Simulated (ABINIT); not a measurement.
## Run report: BN, band-structure run (part 1 of 4)

BN (P1, 2 atoms in the cell), computed with Kohn-Sham DFT of a periodic cell, r2SCAN, JTH PAW PBE v2.0, no spin polarisation (ABINIT 10.8.3).

The structure derives from a Materials Project entry.

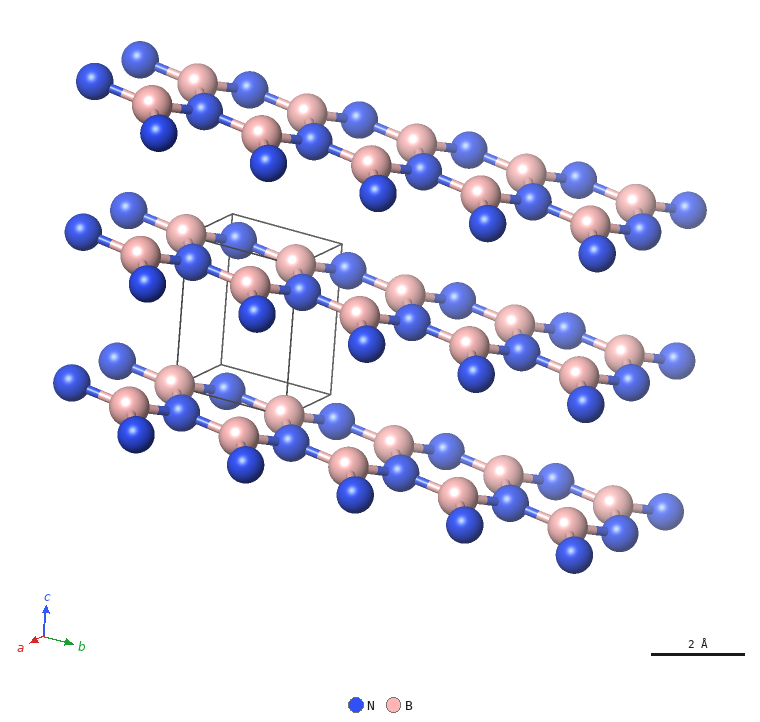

Figure 1. The input geometry (ball-and-stick view of the cell of the calculation, repeated 2 × 4 × 2, seen slightly off an axis; bonded neighbours outside the cell are drawn too). An atom can appear more than once, as a periodic image. Near neighbours in the periodic cell (some may lie outside the picture): N has 3 B at 1.40 to 1.52 Å; B has 3 N at 1.40 to 1.52 Å.

**Results in brief**

| quantity | value |
| --- | --- |
| outcome | converged |
| space group (tolerance 0.01 Å) | P1 (1) |
| electrons treated | 8 |
| free energy | −343.2691 eV |
| Fermi energy | 6.321 eV |
| gap on the k-point mesh | 3.43 eV |
| gap on the band path | 3.21 eV |
| pressure | 4.94 GPa |
| largest force (length of the vector) | 2.727 eV/Å |
| hardware | 1 thread of Arm Neoverse V2, 24 GiB of memory available, shared host |
| wall time | 4.3 min |
| peak memory | 0.2 GiB |

**Input file**
```
# Datasets: ground state, then fixed potential
ndtset 2

# Pseudopotentials
pp_dirpath "./"
pseudos "N.GGA_PBE-JTH.xml, B.GGA_PBE-JTH.xml"

# Structure
acell 4.7395104555 4.7395104555 6.1865032585
rprim
     1.0000000000     0.0000000000     0.0000000000
    -0.4970854952     0.8677015676     0.0000000000
    -0.1926426330    -0.3323752110     0.9232635242
ntypat 2
znucl 7 5
natom 2
typat 1 2
xred
     0.6685060000     0.3323850000     0.9849990000
     0.9796430000     0.9834990000     0.0018060000
chkprim 0
chksymtnons 0
tolsym 1.0e-6

# Plane-wave basis
ecut 31.0
pawecutdg 53.0
pawovlp 30

# Exchange and correlation
ixc -497498
usekden 1
pawxcdev 0

# Bands and occupations
occopt 3
tsmear 0.05 eV

# SCF cycle
nstep 100

# Output
iomode 3
prtwf 0
prteig 0
prtebands 0
enunit 1
prtden1 1
prtkden1 1

# Dataset 1
kptopt1 1
ngkpt1 11 11 8
nshiftk1 1
shiftk1 0.0 0.0 0.0
nband1 8
tolvrs1 1.0e-7

# Dataset 2: bands along G-Y-T-Z-G-X-A1-Y
iscf2 -2
getden2 1
getkden2 1
nband2 14
nbdbuf2 4
tolwfr2 1.0e-11
kptopt2 -7
ndivsm2 6
prteig2 1
kptbounds2
     0.0000000000     0.0000000000     0.0000000000
     0.5000000000    -0.5000000000     0.0000000000
     0.5000000000    -0.5000000000    -0.5000000000
     0.0000000000     0.0000000000    -0.5000000000
     0.0000000000     0.0000000000     0.0000000000
     0.3772664522     0.3772664522    -0.3772664522
     0.7093019284    -0.2906980716    -0.2093019284
     0.5000000000    -0.5000000000     0.0000000000
```

Launch command:
```bash
abinit run.abi > log 2>&1
```

**Output**
```
.Version 10.8.3 of ABINIT
 DATASET    1 : space group P1 (#  1); Bravais aP (primitive triclinic)
================================================================================
 Values of the parameters that define the memory need for DATASET  1.
     intxc =       0    ionmov =       0      iscf =      17    lmnmax =       8
     lnmax =       4     mgfft =      32  mpssoang =       2    mqgrid =    3001
     natom =       2  nloc_mem =       2    nspden =       1   nspinor =       1
    nsppol =       1      nsym =       1    n1xccc =       1    ntypat =       2
    occopt =       3   xclevel =       2
       mpw =         935          nfft =       18432          nkpt =         485
 PAW method is used; the additional fine FFT grid is defined by:
   mgfftf=        45    nfftf =     46080
================================================================================
================================================================================

 DATASET    2 : space group P1 (#  1); Bravais aP (primitive triclinic)
================================================================================
 Values of the parameters that define the memory need for DATASET  2.
     intxc =       0    ionmov =       0      iscf =      -2    lmnmax =       8
     lnmax =       4     mgfft =      32  mpssoang =       2    mqgrid =    3001
     natom =       2  nloc_mem =       2    nspden =       1   nspinor =       1
    nsppol =       1      nsym =       1    n1xccc =       1    ntypat =       2
    occopt =       3   xclevel =       2
       mpw =         936          nfft =       18432          nkpt =          56
 PAW method is used; the additional fine FFT grid is defined by:
   mgfftf=        45    nfftf =     46080
================================================================================
================================================================================

--------------------------------------------------------------------------------
------------- Echo of variables that govern the present computation ------------
--------------------------------------------------------------------------------
 -outvars: echo values of preprocessed input variables --------
            acell      4.7395104555E+00  4.7395104555E+00  6.1865032585E+00 Bohr
              amu      1.40067400E+01  1.08110000E+01
          chkprim           0
      chksymtnons           0
             ecut      3.10000000E+01 Hartree
           enunit           1
           getden1          0
           getden2          1
          getkden1          0
          getkden2          1
             iscf1         17
             iscf2         -2
                       outvar_i_n : Printing only first  50 k-points.
              ixc     -497498
           jdtset        1    2
                       outvar_i_n : Printing only first  50 k-points.
           kptopt1          1
           kptopt2         -7
         kptrlatt       11    0    0      0   11    0      0    0    8
          kptrlen1     4.94920261E+01
          kptrlen2     3.00000000E+01
            natom           2
            nband1          8
            nband2         14
           nbdbuf1          0
           nbdbuf2          4
           ndtset           2
           ndivsm1          0
           ndivsm2          6
            ngfft          24      24      32
          ngfftdg          32      32      45
             nkpt1        485
             nkpt2         56
            nstep         100
             nsym           1
           ntypat           2
                       prtocc : prtvol=0, do not print more k-points.
           occopt           3
        pawecutdg      5.30000000E+01 Hartree
          pawovlp      3.0000000000E+01
         pawxcdev           0
        prtebands           0
           prteig1          0
           prteig2          1
          prtkden           1
            prtwf           0
            rprim      1.0000000000E+00  0.0000000000E+00  0.0000000000E+00
                      -4.9708549520E-01  8.6770156760E-01  0.0000000000E+00
                      -1.9264263300E-01 -3.3237521100E-01  9.2326352420E-01
           shiftk1     0.00000000E+00  0.00000000E+00  0.00000000E+00
           shiftk2     5.00000000E-01  5.00000000E-01  5.00000000E-01
          spgroup           1
           tolsym      1.00000000E-06
           tolvrs1     1.00000000E-07
           tolvrs2     0.00000000E+00
           tolwfr1     0.00000000E+00
           tolwfr2     1.00000000E-11
           tsmear      1.83746611E-03 Hartree
            typat      1  2
          usekden           1
           useylm           1
                       outvars : Printing only first  50 k-points.
           xangst      6.4104797520E-01 -3.4844614479E-01  2.9771988755E+00
                       1.2297069625E+00  2.1383559148E+00  5.4587072365E-03
            xcart      1.2114051067E+00 -6.5846778329E-01  5.6260904971E+00
                       2.3238093743E+00  4.0409070386E+00  1.0315461678E-02
             xred      6.6850600000E-01  3.3238500000E-01  9.8499900000E-01
                       9.7964300000E-01  9.8349900000E-01  1.8060000000E-03
            znucl        7.00000    5.00000

================================================================================

 chkinp: Checking input parameters for consistency, jdtset=   1.

 chkinp: Checking input parameters for consistency, jdtset=   2.

================================================================================
== DATASET  1 ==================================================================

--- !DatasetInfo
iteration_state: {dtset: 1, }
dimensions: {natom: 2, nkpt: 485, mband: 8, nsppol: 1, nspinor: 1, nspden: 1, mpw: 935, }
cutoff_energies: {ecut:  31.0, pawecutdg:  53.0, }
electrons: {nelect:   8.00000000E+00, charge:   0.00000000E+00, occopt:   3.00000000E+00, tsmear:   1.83746611E-03, }
meta: {optdriver: 0, ionmov: 0, optcell: 0, iscf: 17, paral_kgb: 0, }
...

 Real(R)+Recip(G) space primitive vectors, cartesian coordinates (Bohr,Bohr^-1):
 R(1)=  4.7395105  0.0000000  0.0000000  G(1)=  0.2109923  0.1208724  0.0875385
 R(2)= -2.3559419  4.1124807  0.0000000  G(2)=  0.0000000  0.2431622  0.0875385
 R(3)= -1.1917843 -2.0562403  5.7117728  G(3)=  0.0000000  0.0000000  0.1750770
 Unit cell volume ucvol=  1.1132899E+02 bohr^3
 Angles (23,13,12)=  1.01107046E+02  1.01107046E+02  1.19807365E+02 degrees

 Coarse grid specifications (used for wave-functions):

 getcut: wavevector=  0.0000  0.0000  0.0000  ngfft=  24  24  32
         ecut(hartree)=     31.000   => boxcut(ratio)=   2.02039

 Fine grid specifications (used for densities):

 getcut: wavevector=  0.0000  0.0000  0.0000  ngfft=  32  32  45
         ecut(hartree)=     53.000   => boxcut(ratio)=   2.06023

--- Pseudopotential description ------------------------------------------------
- pspini: atom type   1  psp file is ./N.GGA_PBE-JTH.xml
 Pseudopotential format is: paw10
 basis_size (lnmax)=  4 (lmn_size=  8), orbitals=   0   0   1   1
 Spheres core radius: rc_sph= 1.20497474
 Shapefunction is SIN type: shapef(r)=[sin(pi*r/rshp)/(pi*r/rshp)]**2
 Radius for shape functions =  1.00243812
 Compensation charge density is not taken into account in XC energy/potential

- pspini: atom type   2  psp file is ./B.GGA_PBE-JTH.xml
 Pseudopotential format is: paw10
 basis_size (lnmax)=  4 (lmn_size=  8), orbitals=   0   0   1   1
 Spheres core radius: rc_sph= 1.70616958
 Shapefunction is SIN type: shapef(r)=[sin(pi*r/rshp)/(pi*r/rshp)]**2
 Radius for shape functions =  1.40269776
 Compensation charge density is not taken into account in XC energy/potential

   5.83076110E+01                                ecore*ucvol(ha*bohr**3)
--------------------------------------------------------------------------------

================================================================================

--- !BeginCycle
iteration_state: {dtset: 1, }
solver: {iscf: 17, nstep: 100, nline: 4, wfoptalg: 10, }
tolerances: {tolvrs: 1.00E-07, }
...

     iter   Etot(hartree)      deltaE(h)  residm     nres2
 ETOT  1  -12.707474511517    -1.271E+01 1.312E-01 2.800E+01
 ETOT  2  -12.617669945964     8.980E-02 4.268E-02 4.130E+00
 ETOT  3  -12.615329969013     2.340E-03 3.456E-03 5.262E-01
 ETOT  4  -12.614844421609     4.855E-04 7.907E-03 1.031E-02
 ETOT  5  -12.614906718157    -6.230E-05 3.694E-04 2.735E-03
 ETOT  6  -12.614908399200    -1.681E-06 4.869E-04 3.531E-05
 ETOT  7  -12.614908513083    -1.139E-07 3.597E-04 5.811E-06
 ETOT  8  -12.614908559798    -4.671E-08 4.714E-04 1.276E-07
 ETOT  9  -12.614908567034    -7.237E-09 2.804E-04 2.393E-08

 At SCF step    9       nres2   =  2.39E-08 < tolvrs=  1.00E-07 =>converged.

Result for kinetic energy density :

--------------------------------------------------------------------------------
 Total kinetic energy density [Ha/Bohr^3]
)     Maximum=    2.7592E+00  at reduced coord.    0.6563    0.3125    0.9778
)     Minimum=    3.7021E-03  at reduced coord.    0.1250    0.4063    0.5333
   Integrated=    7.8580E+00
--------------------------------------------------------------------------------

 Cartesian components of stress tensor (hartree/bohr^3)
  sigma(1 1)=  1.43347453E-04  sigma(3 2)= -3.84219930E-05
  sigma(2 2)= -2.27541127E-04  sigma(3 1)= -1.79062254E-05
  sigma(3 3)= -4.19468964E-04  sigma(2 1)=  1.48099977E-04

--- !ResultsGS
iteration_state: {dtset: 1, }
comment   : Summary of ground state results
lattice_vectors:
- [  4.7395105,   0.0000000,   0.0000000, ]
- [ -2.3559419,   4.1124807,   0.0000000, ]
- [ -1.1917843,  -2.0562403,   5.7117728, ]
lattice_lengths: [   4.73951,    4.73951,    6.18650, ]
lattice_angles: [101.107, 101.107, 119.807, ] # degrees, (23, 13, 12)
lattice_volume:   1.1132899E+02
convergence: {deltae: -7.237E-09, res2:  2.393E-08, residm:  2.804E-04, diffor: null, }
etotal    :  -1.26149086E+01
entropy   :   0.00000000E+00
fermie    :   2.32285377E-01
cartesian_stress_tensor: # hartree/bohr^3
- [  1.43347453E-04,   1.48099977E-04,  -1.79062254E-05, ]
- [  1.48099977E-04,  -2.27541127E-04,  -3.84219930E-05, ]
- [ -1.79062254E-05,  -3.84219930E-05,  -4.19468964E-04, ]
pressure_GPa:   4.9394E+00
xred      :
- [  6.6851E-01,   3.3238E-01,   9.8500E-01,  N]
- [  9.7964E-01,   9.8350E-01,   1.8060E-03,  B]
cartesian_forces: # hartree/bohr
- [ -3.19788991E-02,  -4.04305330E-02,   1.24677500E-02, ]
- [  3.19788991E-02,   4.04305330E-02,  -1.24677500E-02, ]
force_length_stats: {min:   5.30351088E-02, max:   5.30351088E-02, mean:   5.30351088E-02, }
...

 Integrated electronic density in atomic spheres:
 ------------------------------------------------
 Atom  Sphere_radius  Integrated_density
    1        1.20497          2.72974454
    2        1.70617          2.20355021

================================================================================

 ----iterations are completed or convergence reached----

 Mean square residual over all n,k,spin=   10.573E-08; max=  28.038E-05
 reduced coordinates (array xred) for    2 atoms
       0.668506000000      0.332385000000      0.984999000000
       0.979643000000      0.983499000000      0.001806000000
 rms dE/dt=  1.5087E-01; max dE/dt=  1.9107E-01; dE/dt below (all hartree)
    1       0.151360232412      0.091121901873     -0.193854437164
    2      -0.151768420401     -0.090736810757      0.191065156268

 cartesian coordinates (angstrom) at end:
    1      0.64104797520096    -0.34844614479322     2.97719887553985
    2      1.22970696252646     2.13835591476903     0.00545870723648

 cartesian forces (hartree/bohr) at end:
    1     -0.03197889905085    -0.04043053296439     0.01246775000362
    2      0.03197889905085     0.04043053296439    -0.01246775000362
 frms,max,avg= 3.0619834E-02 4.0430533E-02   4.306E-05 -2.215E-05  2.452E-04 h/b

 cartesian forces (eV/Angstrom) at end:
    1     -1.64442110592635    -2.07902159560852     0.64111748239906
    2      1.64442110592635     2.07902159560852    -0.64111748239906
 frms,max,avg= 1.5745352E+00 2.0790216E+00   2.214E-03 -1.139E-03  1.261E-02 e/A
 length scales=  4.739510455500  4.739510455500  6.186503258500 bohr
              =  2.508040922186  2.508040922186  3.273756537354 angstroms
 Fermi (or HOMO) energy (eV) =   6.32081   Average Vxc (eV)= -11.33115
 Eigenvalues (   eV  ) for nkpt= 485  k points:
 kpt#   1, nband=  8, wtk=  0.00103, kpt=  0.0000  0.0000  0.0000 (reduced coord)
 -15.20573    0.22601    1.54378    3.25242   10.02707   15.00369   17.12337   18.23799
 prteigrs : prtvol=0 or 1, do not print more k-points.

--- !EnergyTerms
iteration_state     : {dtset: 1, }
comment             : Components of total free energy in Hartree
kinetic             :  7.85802383299107E+00
hartree             :  3.45389520681148E+00
xc                  : -3.80497042834435E+00
Ewald energy        : -1.01493083145817E+01
psp_core            :  5.23741478598688E-01
local_psp           : -1.21916761379777E+01
PAW spherical_terms :  1.69537601110347E+00
internal            : -1.26149183513991E+01
'-kT*entropy'       : -3.77313371175532E-15
total_energy        : -1.26149183513991E+01
total_energy_eV     : -3.43269415721434E+02
...

--- !EnergyTermsDC
iteration_state     : {dtset: 1, }
comment             : '"Double-counting" decomposition of free energy'
band_energy         : -1.10063784148204E+00
Ewald energy        : -1.01493083145817E+01
psp_core            :  5.23741478598688E-01
xc_dc               : -2.42945997790140E+00
PAW spherical_terms :  5.40756088332005E-01
internal            : -1.26149085670344E+01
'-kT*entropy'       : -3.77313371175532E-15
total_energy_dc     : -1.26149085670344E+01
total_energy_dc_eV  : -3.43269149475309E+02
...

--- !EnergyTermsWithPAWCore
iteration_state     : {dtset: 1, }
comment             : 'Components of total free energy, including PAW core contributions'
Total energy        : -7.97598376456771E+01
Total energy DC     : -7.97598278613124E+01
Total energy (eV)   : -2.17037574909325E+03
Total energy DC (eV): -2.17037548284713E+03
...

 Cartesian components of stress tensor (hartree/bohr^3)
  sigma(1 1)=  1.43347453E-04  sigma(3 2)= -3.84219930E-05
  sigma(2 2)= -2.27541127E-04  sigma(3 1)= -1.79062254E-05
  sigma(3 3)= -4.19468964E-04  sigma(2 1)=  1.48099977E-04

-Cartesian components of stress tensor (GPa)         [Pressure=  4.9394E+00 GPa]
- sigma(1 1)=  4.21742768E+00  sigma(3 2)= -1.13041406E+00
- sigma(2 2)= -6.69449107E+00  sigma(3 1)= -5.26819339E-01
- sigma(3 3)= -1.23412030E+01  sigma(2 1)=  4.35725176E+00

================================================================================
== DATASET  2 ==================================================================

--- !DatasetInfo
iteration_state: {dtset: 2, }
dimensions: {natom: 2, nkpt: 56, mband: 14, nsppol: 1, nspinor: 1, nspden: 1, mpw: 936, }
cutoff_energies: {ecut:  31.0, pawecutdg:  53.0, }
electrons: {nelect:   8.00000000E+00, charge:   0.00000000E+00, occopt:   3.00000000E+00, tsmear:   1.83746611E-03, }
meta: {optdriver: 0, ionmov: 0, optcell: 0, iscf: -2, paral_kgb: 0, }
...

 mkfilename : getden/=0, take file _DEN from output of DATASET   1.

 mkfilename : getkden/=0, take file _KDEN from output of DATASET   1.

 Real(R)+Recip(G) space primitive vectors, cartesian coordinates (Bohr,Bohr^-1):
 R(1)=  4.7395105  0.0000000  0.0000000  G(1)=  0.2109923  0.1208724  0.0875385
 R(2)= -2.3559419  4.1124807  0.0000000  G(2)=  0.0000000  0.2431622  0.0875385
 R(3)= -1.1917843 -2.0562403  5.7117728  G(3)=  0.0000000  0.0000000  0.1750770
 Unit cell volume ucvol=  1.1132899E+02 bohr^3
 Angles (23,13,12)=  1.01107046E+02  1.01107046E+02  1.19807365E+02 degrees
```
